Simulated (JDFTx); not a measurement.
# Geometry relaxation, with input and output: SrB6 (part 2 of 3)

SrB6 (Pm-3m, 7 atoms in the cell); Kohn-Sham DFT of a periodic cell, LDA, PseudoDojo-SR-LDA-0.4.1-standard, no spin polarisation (JDFTx 1.7.0 (patched build)); cutoff 1034.03 eV, 6×6×6 k-mesh, fermi-dirac of 0.05 eV. The structure derives from an entry of the Crystallography Open Database.

Geometry of the input (Å; fractional positions):
```
4.1900  0.0000  0.0000
0.0000  4.1900  0.0000
0.0000  0.0000  4.1900
Sr 0.0000  0.0000  0.0000
B  0.5000  0.7930  0.5000
B  0.5000  0.2070  0.5000
B  0.7930  0.5000  0.5000
B  0.2070  0.5000  0.5000
B  0.5000  0.5000  0.7930
B  0.5000  0.5000  0.2070
```

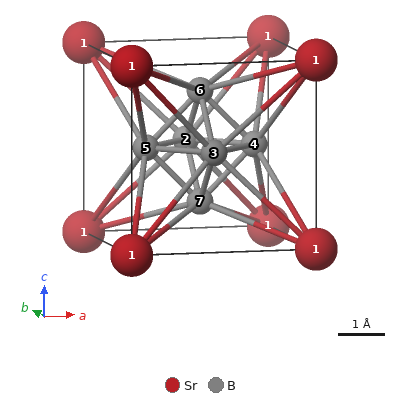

The input geometry (ball-and-stick view of the cell of the calculation, seen slightly off an axis; atoms are numbered from 1 in the order of the input). An atom can appear more than once, as a periodic image.

## The program's output, continued
```
# Energy components:
   Eewald =      -43.9615744540083924
       EH =        6.2323791080147899
     Eloc =      -25.6513733341775279
      Enl =        5.2884865846363676
      Exc =      -15.8126372184557020
 Exc_core =        3.7239931278737242
       KE =       21.7701558442497500
-------------------------------------
     Etot =      -48.4105703418669933
       TS =        0.0001053096960405
-------------------------------------
        F =      -48.4106756515630323

LatticeMinimize: Iter:   1  F: -48.410675651563032  |grad|_K:  2.516e-02  alpha:  1.000e+00  linmin: -1.812e-01

#--- Lowdin population analysis ---
# oxidation-state Sr +1.883
# oxidation-state B -0.283 -0.283 -0.283 -0.283 -0.283 -0.283

-------- Electronic minimization -----------
Will mix electronic density at each iteration.
	FillingsUpdate:  mu: +0.317687165  nElectrons: 28.000000
	FillingsUpdate:  mu: +0.325214499  nElectrons: 28.000000
SCF: Cycle:  0   F: -48.411667835083826   dF: -3.409e-04   |Residual|: 8.307e-03   |deigs|: 1.592e-04
	FillingsUpdate:  mu: +0.324419733  nElectrons: 28.000000
SCF: Cycle:  1   F: -48.411798889840590   dF: -1.311e-04   |Residual|: 3.117e-03   |deigs|: 5.948e-04
	FillingsUpdate:  mu: +0.324032911  nElectrons: 28.000000
SCF: Cycle:  2   F: -48.411816932665793   dF: -1.804e-05   |Residual|: 4.319e-04   |deigs|: 2.952e-04
	FillingsUpdate:  mu: +0.324069842  nElectrons: 28.000000
SCF: Cycle:  3   F: -48.411817771337503   dF: -8.387e-07   |Residual|: 1.699e-04   |deigs|: 4.898e-05
	FillingsUpdate:  mu: +0.324066198  nElectrons: 28.000000
SCF: Cycle:  4   F: -48.411818016473795   dF: -2.451e-07   |Residual|: 1.233e-04   |deigs|: 1.346e-05
	FillingsUpdate:  mu: +0.324091155  nElectrons: 28.000000
SCF: Cycle:  5   F: -48.411818087832231   dF: -7.136e-08   |Residual|: 1.168e-04   |deigs|: 2.755e-05
	FillingsUpdate:  mu: +0.324075510  nElectrons: 28.000000
SCF: Cycle:  6   F: -48.411818164711967   dF: -7.688e-08   |Residual|: 1.483e-05   |deigs|: 1.682e-05
	FillingsUpdate:  mu: +0.324075895  nElectrons: 28.000000
SCF: Cycle:  7   F: -48.411818181128083   dF: -1.642e-08   |Residual|: 1.499e-05   |deigs|: 5.516e-06
	FillingsUpdate:  mu: +0.324076145  nElectrons: 28.000000
SCF: Cycle:  8   F: -48.411818189485615   dF: -8.358e-09   |Residual|: 2.283e-05   |deigs|: 5.279e-05
	FillingsUpdate:  mu: +0.324074651  nElectrons: 28.000000
SCF: Cycle:  9   F: -48.411818193270108   dF: -3.784e-09   |Residual|: 1.475e-05   |deigs|: 1.998e-04
	FillingsUpdate:  mu: +0.324074825  nElectrons: 28.000000
SCF: Cycle: 10   F: -48.411818194565093   dF: -1.295e-09   |Residual|: 1.250e-05   |deigs|: 4.414e-05
	FillingsUpdate:  mu: +0.324074901  nElectrons: 28.000000
SCF: Cycle: 11   F: -48.411818195355004   dF: -7.899e-10   |Residual|: 1.329e-05   |deigs|: 7.164e-05
	FillingsUpdate:  mu: +0.324074369  nElectrons: 28.000000
SCF: Cycle: 12   F: -48.411818195212078   dF: +1.429e-10   |Residual|: 1.830e-05   |deigs|: 4.615e-05
	FillingsUpdate:  mu: +0.324076625  nElectrons: 28.000000
SCF: Cycle: 13   F: -48.411818196125886   dF: -9.138e-10   |Residual|: 6.744e-06   |deigs|: 1.190e-04
	FillingsUpdate:  mu: +0.324077702  nElectrons: 28.000000
SCF: Cycle: 14   F: -48.411818196271220   dF: -1.453e-10   |Residual|: 1.392e-06   |deigs|: 6.044e-05
SCF: Converged (|Delta E|<1.000000e-09 for 2 iters).

Setting wave functions to eigenvectors of Hamiltonian
# Lattice vectors:
R =
[      7.87799            0            0  ]
[            0      7.87799            0  ]
[            0            0      7.87799  ]
unit cell volume = 488.929

# Strain tensor in Cartesian coordinates:
[  -0.00504752            0            0  ]
[            0  -0.00504752            0  ]
[            0            0  -0.00504752  ]

# Stress tensor in Cartesian coordinates [Eh/a0^3]:
[  0.000128711            0            0  ]
[            0  0.000128711            0  ]
[            0            0  0.000128711  ]

# Ionic positions in lattice coordinates:
ion Sr  -0.000000000000000  -0.000000000000000   0.000000000000000 1
ion B   0.500000000000000   0.796650464168258   0.500000000000000 1
ion B   0.500000000000000   0.203349535831742   0.500000000000000 1
ion B   0.796650464168258   0.500000000000000   0.500000000000000 1
ion B   0.203349535831742   0.500000000000000   0.500000000000000 1
ion B   0.500000000000000   0.500000000000000   0.796650464168258 1
ion B   0.500000000000000   0.500000000000000   0.203349535831742 1

# Forces in Cartesian coordinates:
force Sr  -0.000000000000000  -0.000000000000000  -0.000000000000000 1
force B   0.000000000000000   0.000309773067046   0.000000000000000 1
force B   0.000000000000000  -0.000309773067047  -0.000000000000000 1
force B   0.000309773067046   0.000000000000000   0.000000000000000 1
force B  -0.000309773067046  -0.000000000000000   0.000000000000000 1
force B  -0.000000000000000  -0.000000000000000   0.000309773067047 1
force B  -0.000000000000000  -0.000000000000000  -0.000309773067047 1

# Energy components:
   Eewald =      -44.2049211447438424
       EH =        6.1287097656678995
     Eloc =      -25.3331121529910099
      Enl =        5.2907008309433552
      Exc =      -15.8276457159460886
 Exc_core =        3.7239931818148331
       KE =       21.8105512776030572
-------------------------------------
     Etot =      -48.4117239576517875
       TS =        0.0000942386194324
-------------------------------------
        F =      -48.4118181962712200

LatticeMinimize: Iter:   2  F: -48.411818196271220  |grad|_K:  1.379e-02  alpha:  1.000e+00  linmin: -1.948e-01

#--- Lowdin population analysis ---
# oxidation-state Sr +1.886
# oxidation-state B -0.283 -0.283 -0.283 -0.283 -0.283 -0.283

-------- Electronic minimization -----------
Will mix electronic density at each iteration.
	FillingsUpdate:  mu: +0.324077702  nElectrons: 28.000000
	FillingsUpdate:  mu: +0.327305790  nElectrons: 28.000000
SCF: Cycle:  0   F: -48.412255779473760   dF: -9.773e-05   |Residual|: 9.547e-04   |deigs|: 9.356e-05
	FillingsUpdate:  mu: +0.327385247  nElectrons: 28.000000
SCF: Cycle:  1   F: -48.412257663748932   dF: -1.884e-06   |Residual|: 4.909e-04   |deigs|: 1.751e-04
	FillingsUpdate:  mu: +0.327453753  nElectrons: 28.000000
[... 6 further cycles ...]
SCF: Cycle:  8   F: -48.412258366849841   dF: -6.392e-10   |Residual|: 8.111e-07   |deigs|: 1.112e-05
	FillingsUpdate:  mu: +0.327455454  nElectrons: 28.000000
SCF: Cycle:  9   F: -48.412258367163211   dF: -3.134e-10   |Residual|: 9.046e-07   |deigs|: 2.555e-05
SCF: Converged (|Delta E|<1.000000e-09 for 2 iters).

Setting wave functions to eigenvectors of Hamiltonian
# Lattice vectors:
R =
[      7.85596            0            0  ]
[            0      7.85596            0  ]
[            0            0      7.85596  ]
unit cell volume = 484.84

# Strain tensor in Cartesian coordinates:
[  -0.00782906            0            0  ]
[            0  -0.00782906            0  ]
[            0            0  -0.00782906  ]

# Stress tensor in Cartesian coordinates [Eh/a0^3]:
[   8.5296e-05            0            0  ]
[            0   8.5296e-05            0  ]
[            0            0   8.5296e-05  ]

# Ionic positions in lattice coordinates:
ion Sr  -0.000000000000000  -0.000000000000000   0.000000000000000 1
ion B   0.500000000000000   0.796730175562360   0.500000000000000 1
ion B   0.500000000000000   0.203269824437640   0.500000000000000 1
ion B   0.796730175562360   0.500000000000000   0.500000000000000 1
ion B   0.203269824437640   0.500000000000000   0.500000000000000 1
ion B   0.500000000000000   0.500000000000000   0.796730175562360 1
ion B   0.500000000000000   0.500000000000000   0.203269824437640 1

# Forces in Cartesian coordinates:
force Sr   0.000000000000000  -0.000000000000000  -0.000000000000000 1
force B   0.000000000000000   0.000794076974257   0.000000000000000 1
force B  -0.000000000000000  -0.000794076974257  -0.000000000000000 1
force B   0.000794076974257  -0.000000000000000  -0.000000000000000 1
force B  -0.000794076974257  -0.000000000000000  -0.000000000000000 1
force B  -0.000000000000000   0.000000000000000   0.000794076974257 1
force B   0.000000000000000   0.000000000000000  -0.000794076974257 1

# Energy components:
   Eewald =      -44.3322563437958905
       EH =        6.0932345840130360
     Eloc =      -25.2046654962295946
      Enl =        5.2874711428899026
      Exc =      -15.8447578611365767
 Exc_core =        3.7239932580688877
       KE =       21.8648149331499830
-------------------------------------
     Etot =      -48.4121657830402512
       TS =        0.0000925841229569
-------------------------------------
        F =      -48.4122583671632114

LatticeMinimize: Iter:   3  F: -48.412258367163211  |grad|_K:  9.253e-03  alpha:  1.000e+00  linmin: -9.609e-01

#--- Lowdin population analysis ---
# oxidation-state Sr +1.887
# oxidation-state B -0.283 -0.283 -0.283 -0.283 -0.283 -0.283

-------- Electronic minimization -----------
Will mix electronic density at each iteration.
	FillingsUpdate:  mu: +0.327455454  nElectrons: 28.000000
	FillingsUpdate:  mu: +0.333474183  nElectrons: 28.000000
SCF: Cycle:  0   F: -48.412588425574093   dF: -3.320e-04   |Residual|: 1.776e-03   |deigs|: 2.541e-04
	FillingsUpdate:  mu: +0.333605727  nElectrons: 28.000000
SCF: Cycle:  1   F: -48.412594403740904   dF: -5.978e-06   |Residual|: 8.973e-04   |deigs|: 3.104e-04
	FillingsUpdate:  mu: +0.333720805  nElectrons: 28.000000
[... 7 further cycles ...]
SCF: Cycle:  9   F: -48.412596635369390   dF: -9.826e-10   |Residual|: 2.567e-06   |deigs|: 5.809e-06
	FillingsUpdate:  mu: +0.333727619  nElectrons: 28.000000
SCF: Cycle: 10   F: -48.412596635876554   dF: -5.072e-10   |Residual|: 1.406e-06   |deigs|: 3.741e-06
SCF: Converged (|Delta E|<1.000000e-09 for 2 iters).

Setting wave functions to eigenvectors of Hamiltonian
# Lattice vectors:
R =
[      7.81611            0            0  ]
[            0      7.81611            0  ]
[            0            0      7.81611  ]
unit cell volume = 477.498

# Strain tensor in Cartesian coordinates:
[   -0.0128625            0            0  ]
[            0   -0.0128625            0  ]
[            0            0   -0.0128625  ]

# Stress tensor in Cartesian coordinates [Eh/a0^3]:
[  3.33093e-06            0            0  ]
[            0  3.33093e-06            0  ]
[            0            0  3.33093e-06  ]

# Ionic positions in lattice coordinates:
ion Sr  -0.000000000000000  -0.000000000000000   0.000000000000000 1
ion B   0.500000000000000   0.796905904262265   0.500000000000000 1
ion B   0.500000000000000   0.203094095737735   0.500000000000000 1
ion B   0.796905904262265   0.500000000000000   0.500000000000000 1
ion B   0.203094095737735   0.500000000000000   0.500000000000000 1
ion B   0.500000000000000   0.500000000000000   0.796905904262265 1
ion B   0.500000000000000   0.500000000000000   0.203094095737735 1

# Forces in Cartesian coordinates:
force Sr   0.000000000000000  -0.000000000000000  -0.000000000000000 1
force B  -0.000000000000000   0.001498076631000   0.000000000000000 1
force B  -0.000000000000000  -0.001498076631000  -0.000000000000000 1
force B   0.001498076631000  -0.000000000000000  -0.000000000000000 1
force B  -0.001498076631000  -0.000000000000000  -0.000000000000000 1
force B   0.000000000000000  -0.000000000000000   0.001498076631000 1
force B   0.000000000000000  -0.000000000000000  -0.001498076631000 1

# Energy components:
   Eewald =      -44.5658260616960717
       EH =        6.0279740608728334
     Eloc =      -24.9684309955097525
      Enl =        5.2817931181464672
      Exc =      -15.8759206150825065
 Exc_core =        3.7239934033711175
       KE =       21.9639109405675761
-------------------------------------
     Etot =      -48.4125061493303406
       TS =        0.0000904865462144
-------------------------------------
        F =      -48.4125966358765538

LatticeMinimize: Iter:   4  F: -48.412596635876554  |grad|_K:  3.686e-03  alpha:  1.000e+00  linmin: -8.475e-01

#--- Lowdin population analysis ---
# oxidation-state Sr +1.890
# oxidation-state B -0.283 -0.283 -0.283 -0.283 -0.283 -0.283

-------- Electronic minimization -----------
Will mix electronic density at each iteration.
	FillingsUpdate:  mu: +0.333727619  nElectrons: 28.000000
	FillingsUpdate:  mu: +0.335117245  nElectrons: 28.000000
SCF: Cycle:  0   F: -48.412602675670051   dF: -8.891e-06   |Residual|: 1.524e-03   |deigs|: 7.360e-06
	FillingsUpdate:  mu: +0.334965733  nElectrons: 28.000000
SCF: Cycle:  1   F: -48.412607506146152   dF: -4.830e-06   |Residual|: 5.814e-04   |deigs|: 1.127e-04
	FillingsUpdate:  mu: +0.334893618  nElectrons: 28.000000
[... 6 further cycles ...]
SCF: Cycle:  8   F: -48.412608365946511   dF: -3.608e-10   |Residual|: 6.811e-07   |deigs|: 4.210e-06
	FillingsUpdate:  mu: +0.334904603  nElectrons: 28.000000
SCF: Cycle:  9   F: -48.412608366170545   dF: -2.240e-10   |Residual|: 3.946e-07   |deigs|: 3.668e-06
SCF: Converged (|Delta E|<1.000000e-09 for 2 iters).

Setting wave functions to eigenvectors of Hamiltonian
# Lattice vectors:
R =
[      7.81185            0            0  ]
[            0      7.81185            0  ]
[            0            0      7.81185  ]
unit cell volume = 476.718

# Strain tensor in Cartesian coordinates:
[   -0.0134002            0            0  ]
[            0   -0.0134002            0  ]
[            0            0   -0.0134002  ]

# Stress tensor in Cartesian coordinates [Eh/a0^3]:
[ -2.60913e-06            0            0  ]
[            0 -2.60913e-06            0  ]
[            0            0 -2.60913e-06  ]

# Ionic positions in lattice coordinates:
ion Sr  -0.000000000000000  -0.000000000000000  -0.000000000000000 1
ion B   0.500000000000000   0.797235164838357   0.500000000000000 1
ion B   0.500000000000000   0.202764835161643   0.500000000000000 1
ion B   0.797235164838357   0.500000000000000   0.500000000000000 1
ion B   0.202764835161643   0.500000000000000   0.500000000000000 1
ion B   0.500000000000000   0.500000000000000   0.797235164838357 1
ion B   0.500000000000000   0.500000000000000   0.202764835161643 1

# Forces in Cartesian coordinates:
force Sr   0.000000000000000  -0.000000000000000   0.000000000000000 1
force B   0.000000000000000  -0.000020388477250   0.000000000000000 1
force B  -0.000000000000000   0.000020388477250   0.000000000000000 1
force B  -0.000020388477250   0.000000000000000  -0.000000000000000 1
force B   0.000020388477251  -0.000000000000000  -0.000000000000000 1
force B  -0.000000000000000  -0.000000000000000  -0.000020388477250 1
force B   0.000000000000000   0.000000000000000   0.000020388477250 1

# Energy components:
   Eewald =      -44.6040999398354572
       EH =        6.0109904509227485
     Eloc =      -24.9169023339423354
      Enl =        5.2823995636400864
      Exc =      -15.8778848948592231
 Exc_core =        3.7239934118017843
       KE =       21.9689860053656858
-------------------------------------
     Etot =      -48.4125177369067146
       TS =        0.0000906292638285
-------------------------------------
        F =      -48.4126083661705451

LatticeMinimize: Iter:   5  F: -48.412608366170545  |grad|_K:  2.766e-04  alpha:  1.000e+00  linmin:  1.709e-01

#--- Lowdin population analysis ---
# oxidation-state Sr +1.890
# oxidation-state B -0.283 -0.283 -0.283 -0.283 -0.283 -0.283
```

Run time: the LDA cell relaxation behind this (7 atoms in its input) needed 5.3 min (wall time) on 2 threads of Arm Neoverse V2. Launch command: `jdftx -c 2 -i SrB6.in -o SrB6.out`. The host was shared, so the time is rough.
